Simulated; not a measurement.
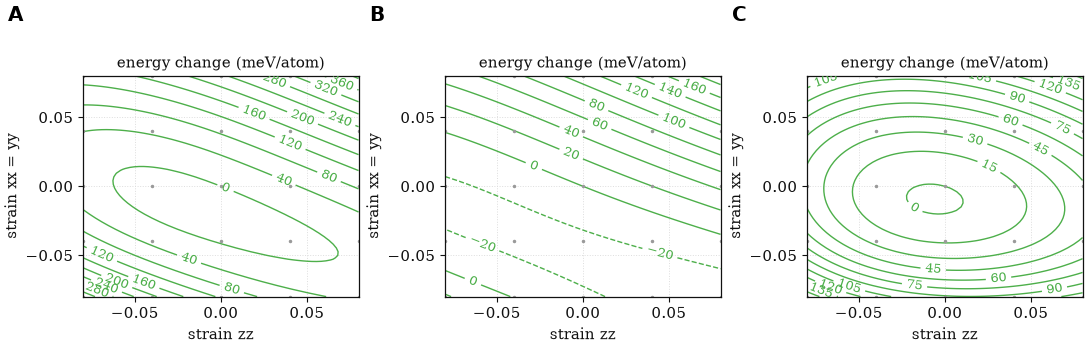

Each panel shows the map of the energy change over strain zz and strain xx = yy for one of these solids: Ca, Im-3m (No. 229), 45.0 Å³/atom; GaCo, Pm-3m (No. 221), 12.0 Å³/atom; SrAl₂H₂, P-3m1 (No. 164), 16.7 Å³/atom.

How it was computed, with an electronic-structure code: biaxial strain in the xy plane and strain along z of a crystal, fractional coordinates fixed, by plane-wave density functional theory with PAW datasets, free energies less that of the undisturbed cell, pressure positive in compression. Level: PBEsol, no spin polarisation.

Question: Match the panels to the solids.

Answer: A is GaCo (energy change from −10 meV/atom to 410 meV/atom); B is Ca (energy change from −28 meV/atom to 194 meV/atom); C is SrAl₂H₂ (energy change from 0 meV/atom to 161 meV/atom).

For Ca, limits of the calculation: reference crystal is not relaxed.

For GaCo, limits of the calculation: no spin polarisation, a magnetic state may lie lower; reference crystal is not relaxed.

For SrAl₂H₂, limits of the calculation: reference crystal is not relaxed.

Cost: 74 of the runs behind this (PBEsol single point) took 2.3 to 16 s of wall time each (median 10 s), on one thread of Arm Neoverse V1. Launch command: `dft run input.yaml --threads 1 --pin off --max-ram 2560MiB --backend cpu --events-out ev --progress --plain --runs-dir out`. The hosts were shared with other jobs. The program was a development build.
